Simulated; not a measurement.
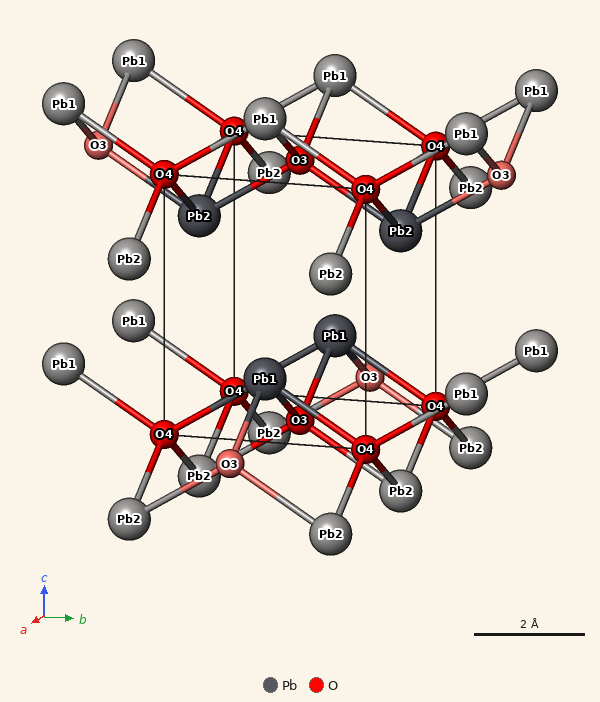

The input geometry of run 1 (ball-and-stick view of the cell of the calculation, seen slightly off an axis; neighbours outside the cell are drawn fainter; atoms are numbered from 1 in the order of the input).

**From PbO to SnO**

System: PbO (4 atoms in the cell).
Method of run 1: DFT PBEsol, scalar-relativistic, plane waves, PAW, no spin polarisation.
System of run 2: SnO (P4/nmm, 4 atoms in the cell).

On run 1: The structure was made by swapping elements on the sites of another compound; it need not be a known phase. On run 2: The structure derives from a Materials Project entry. Text and figures count atoms from 1; the logs count them from 0 in places.

Input file, run 1:
```yaml
crystal:
  lattice:
    - [3.8886343042, 0.0, 0.0]
    - [0.0, 3.8886343042, 0.0]
    - [0.0, 0.0, 4.857537216]
  atoms:
    - { symbol: Pb, position: [0.0, 0.5, 0.2423994222] }
    - { symbol: Pb, position: [0.5, 0.0, 0.7576005778] }
    - { symbol: O, position: [0.5, 0.5, 0.0] }
    - { symbol: O, position: [0.0, 0.0, 0.0] }
basis:
  ecutwfc: 420
kpoints:
  mp_grid: { grid: [6, 6, 4] }
hamiltonian:
  xc: pbesol
scf:
  occupations: { method: gaussian, width: 0.1 }
output:
  forces: true
  stress: true
  eigenvalues: true
```

Command:
```bash
dft run input.yaml --threads 1 --pin off --max-ram 2560MiB --backend cpu --events-out ev --progress --plain --runs-dir out
```

Hardware: 1 thread of Intel Xeon @ 2.50GHz (Skylake/Cascade Lake), 192 GiB of memory available, shared host.

Output, shortened to warnings, some set-up lines, iterations and results (run 1):
```
Basis set: ecut = 420 eV, 1457 PW (Γ), exchange–correlation on 54×54×72 points (8 copies of the dense FFT grid, shifted against one another)
Symmetry: 16 space group operations
k-points: 30 of 144
Initial density: superposition of atomic densities (neutral atoms: chi_scale 0, normalization atom), corrected by the library's trained network
[...]
SCF iter   1: F=—  HF=-24630.836950 eV  |F-HF|=—  |Δ(HF+E_count)|=         —  Δρ=1.35e-2  dr2=1.27e-1  ethr=1.77e-3  ⟨swp⟩=6.0  Hψ=3273  notcnv=0
SCF iter   2: F=—  HF=-24630.815203 eV  |F-HF|=—  |Δ(HF+E_count)|=   2.17e-2  Δρ=5.12e-3  dr2=1.56e-2  ethr=3.18e-4  ⟨swp⟩=2.1  Hψ=1257  notcnv=0
SCF iter   3: F=—  HF=-24630.811964 eV  |F-HF|=—  |Δ(HF+E_count)|=   3.24e-3  Δρ=1.05e-3  dr2=5.32e-4  ethr=3.89e-5  ⟨swp⟩=2.0  Hψ=912  notcnv=0
SCF iter   4: F=—  HF=-24630.811938 eV  |F-HF|=—  |Δ(HF+E_count)|=   2.57e-5  Δρ=2.22e-4  dr2=4.12e-5  ethr=1.33e-6  ⟨swp⟩=2.0  Hψ=1243  notcnv=0
SCF iter   5: F=—  HF=-24630.811945 eV  |F-HF|=—  |Δ(HF+E_count)|=   7.26e-6  Δρ=4.98e-5  dr2=3.15e-6  ethr=1.03e-7  ⟨swp⟩=2.0  Hψ=947  notcnv=0
SCF iter   6: F=—  HF=-24630.811947 eV  |F-HF|=—  |Δ(HF+E_count)|=   1.32e-6  Δρ=2.10e-5  dr2=5.39e-7  ethr=7.88e-9  ⟨swp⟩=2.3  Hψ=1017  notcnv=0
SCF iter   7: F=-24630.811947 eV  HF=-24630.811947 eV  |F-HF|=3.82e-10  |Δ(HF+E_count)|=   1.48e-7  Δρ=3.43e-6  dr2=7.96e-9  ethr=2.50e-10  ⟨swp⟩=7.4  Hψ=3632  notcnv=0
SCF 1 converged in 7 iterations: F = -24630.811947 eV  dr2 = 7.96e-9
SCF converged after 7 iterations
Free energy (F): -24630.811947 eV
Harris-Foulkes:  -24630.811947 eV  (|F-HF|=3.82e-10)
Internal energy: -24630.811947 eV  (E = F + TS)
E sigma→0 (E₀):  -24630.811947 eV
Fermi energy:    10.076413 eV
--- Per-component energies (eV) ---
  E_band       = -69.336953
  E_kinetic    = 931.630012
  E_local      = -2947.614698  (includes V_loc(G=0)·N_el)
  E_nonlocal   = 803.593343
  E_hartree    = 1171.321035
  E_xc         = -584.141659
  E_vxc        = -453.187576  (∫ρ·V_xc dr)
  E_paw        = -20818.971459  (= ΣΔE_a)
  E_vpaw       = -746.406680  (= ΣTr[D̂ρ^β])
  E_aug_tail   = 0.004881  (compensation charges beyond the density's cutoff)
  E_ewald      = -3186.828212
  E_core_change = 0.194809  (= ΣΔE_core)
  E_smearing   = -0.000000  (= −TS)
  E_closure    = 0.000000  (closes the sum)
  Σ components = -24630.811947   (vs F -24630.811947, Δ=0.00e0)
--- Forces (eV/Å), atoms counted from 1 ---
  atom   1  Pb     0.00000000     0.00000000     0.63472417
  atom   2  Pb     0.00000000     0.00000000    -0.63472417
  atom   3  O      0.00000000     0.00000000    -0.00000000
  atom   4  O      0.00000000     0.00000000    -0.00000000
  max |Σ_I F_I| component: 5.55e-17 eV/Å
--- Stress (GPa, compression-positive) ---
        6.812493       0.000000       0.000000
        0.000000       6.812493       0.000000
        0.000000       0.000000       5.041865
  P = ⅓ Tr σ = 6.2223 GPa (62.223 kbar)
```

For run 2 the input was changed thus:
```diff
-    - [3.8886343042, 0.0, 0.0]
-    - [0.0, 3.8886343042, 0.0]
-    - [0.0, 0.0, 4.857537216]
+    - [3.81369522, 0.0, 0.0]
+    - [0.0, 3.81369522, 0.0]
+    - [0.0, 0.0, 4.8869133]
-    - { symbol: Pb, position: [0.0, 0.5, 0.2423994222] }
-    - { symbol: Pb, position: [0.5, 0.0, 0.7576005778] }
+    - { symbol: Sn, position: [0.0, 0.5, 0.23537386] }
+    - { symbol: Sn, position: [0.5, 0.0, 0.76462614] }
```

What does this change do to the results?

The total energies belong to different systems, so their difference says nothing on which is more stable or more accurate. The gap on the mesh goes from 0.90 to 0.12 eV. The pressure goes from 6.22 to −0.56 GPa. The largest force goes from 0.635 to 0.084 eV/Å. The volume per atom goes from 18.36 to 17.77 Å³. The SCF takes 6 iterations against 7. The plane waves at Γ go from 1457 to 1409.

Output, shortened to warnings, some set-up lines, iterations and results (run 2):
```
Basis set: ecut = 420 eV, 1409 PW (Γ), exchange–correlation on 54×54×72 points (8 copies of the dense FFT grid, shifted against one another)
Symmetry: 16 space group operations
k-points: 30 of 144
Initial density: superposition of atomic densities (neutral atoms: chi_scale 0, normalization atom), corrected by the library's trained network
[...]
SCF iter   1: F=—  HF=-13021.438314 eV  |F-HF|=—  |Δ(HF+E_count)|=         —  Δρ=1.33e-2  dr2=1.05e-1  ethr=1.77e-3  ⟨swp⟩=5.8  Hψ=3186  notcnv=0
SCF iter   2: F=—  HF=-13021.413869 eV  |F-HF|=—  |Δ(HF+E_count)|=   2.44e-2  Δρ=2.29e-3  dr2=2.61e-3  ethr=2.63e-4  ⟨swp⟩=2.0  Hψ=1272  notcnv=0
SCF iter   3: F=—  HF=-13021.413527 eV  |F-HF|=—  |Δ(HF+E_count)|=   3.41e-4  Δρ=9.60e-4  dr2=5.60e-4  ethr=6.53e-6  ⟨swp⟩=2.7  Hψ=1254  notcnv=0
SCF iter   4: F=—  HF=-13021.413573 eV  |F-HF|=—  |Δ(HF+E_count)|=   4.62e-5  Δρ=2.38e-4  dr2=4.79e-5  ethr=1.40e-6  ⟨swp⟩=2.3  Hψ=1313  notcnv=0
SCF iter   5: F=—  HF=-13021.413586 eV  |F-HF|=—  |Δ(HF+E_count)|=   1.24e-5  Δρ=4.76e-5  dr2=2.40e-6  ethr=1.20e-7  ⟨swp⟩=3.0  Hψ=1342  notcnv=0
SCF iter   6: F=-13021.413588 eV  HF=-13021.413588 eV  |F-HF|=4.19e-8  |Δ(HF+E_count)|=   1.89e-6  Δρ=1.15e-5  dr2=9.51e-8  ethr=2.50e-10  ⟨swp⟩=3.8  Hψ=3007  notcnv=0
SCF 1 converged in 6 iterations: F = -13021.413588 eV  dr2 = 9.51e-8
SCF converged after 6 iterations
Free energy (F): -13021.413588 eV
Harris-Foulkes:  -13021.413588 eV  (|F-HF|=4.19e-8)
Internal energy: -13021.412512 eV  (E = F + TS)
E sigma→0 (E₀):  -13021.413050 eV
Entropy (-TS):   -0.001076 eV (-0.269 meV/atom)
Fermi energy:    9.655604 eV
--- Per-component energies (eV) ---
  E_band       = -196.404194
  E_kinetic    = 723.212160
  E_local      = -2719.562041  (includes V_loc(G=0)·N_el)
  E_nonlocal   = 36.262472
  E_hartree    = 1462.421267
  E_xc         = -904.194059
  E_vxc        = -380.714362  (∫ρ·V_xc dr)
  E_paw        = -8434.838895  (= ΣΔE_a)
  E_vpaw       = -780.446896  (= ΣTr[D̂ρ^β])
  E_aug_tail   = 0.004814  (compensation charges beyond the density's cutoff)
  E_ewald      = -3185.358485
  E_core_change = 0.640255  (= ΣΔE_core)
  E_smearing   = -0.001076  (= −TS)
  E_closure    = -0.000000  (closes the sum)
  Σ components = -13021.413588   (vs F -13021.413588, Δ=0.00e0)
--- Forces (eV/Å), atoms counted from 1 ---
  atom   1  Sn     0.00000000     0.00000000     0.08360431
  atom   2  Sn     0.00000000     0.00000000    -0.08360431
  atom   3  O      0.00000000     0.00000000    -0.00000000
  atom   4  O      0.00000000     0.00000000     0.00000000
  max |Σ_I F_I| component: 1.67e-16 eV/Å
--- Stress (GPa, compression-positive) ---
       -0.528409       0.000000       0.000000
        0.000000      -0.528409       0.000000
        0.000000       0.000000      -0.619324
  P = ⅓ Tr σ = -0.5587 GPa (-5.587 kbar)
```

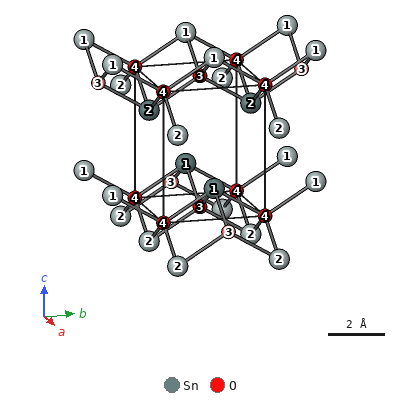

The input structure of run 2 (ball-and-stick view of the cell of the calculation, seen slightly off an axis; neighbours outside the cell are drawn fainter; atoms are numbered from 1 in the order of the input).

The two runs side by side:

```csv
quantity,run 1,run 2
outcome,converged,converged
free energy per atom (eV),−6157.7030,−3255.3534
gap on the mesh (eV),0.90,0.12
pressure (GPa),6.22,−0.56
volume per atom (Å³),18.36,17.77
largest force (eV/Å),0.635,0.084
SCF iterations,7,6
irreducible k-points,30,30
plane waves at Γ,1457,1409
wall time (shared host),4.8 s,5.9 s
```

For run 1: Spin–orbit coupling is left out, which matters for Pb. The cell is under a pressure of 6.2 GPa at this level, so it is not at its volume of zero pressure.
